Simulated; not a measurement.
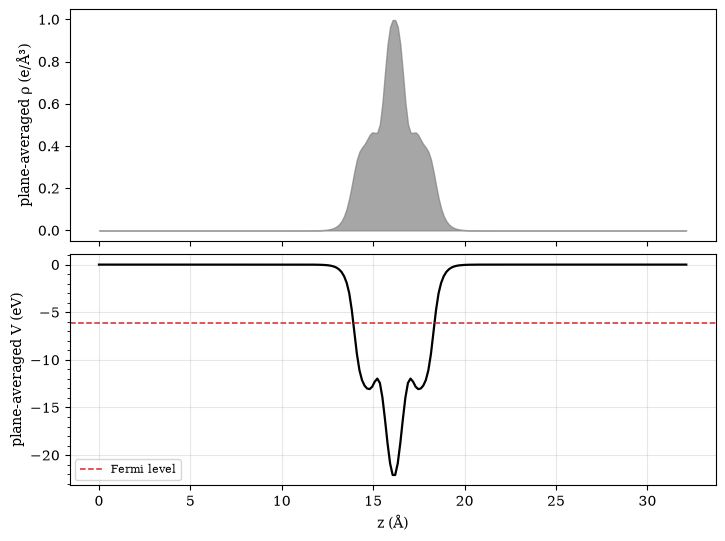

*TaS$_{2}$ (slab). Plane average of the electrostatic potential energy of an electron and of the valence charge density (pseudo) across the slab.*

Not relaxed (largest force 0.5 eV/Å); computed without spin polarisation.

Theory: DFT LDA, scalar-relativistic, plane waves, PAW.

Core electrons are frozen (PAW), and the valence fields are smoothed inside the atomic spheres.

What is the work function?

Answer. The potential is flat in the vacuum, 6.17 eV above the Fermi level; this is the work function, the same on both faces.

What are the slab's thickness and the vacuum gap?

Answer. The outermost nuclei are 3.1 Å apart, in 3 atomic planes; the rest of the cell's height, 29.1 Å, is vacuum.

The run behind this (3 atoms in its input) took 10 s of wall time on 2 threads of Intel Xeon Platinum 8488C (Sapphire Rapids), with a peak memory of 0.57 GiB. The host was shared with other jobs. The program was a development build.
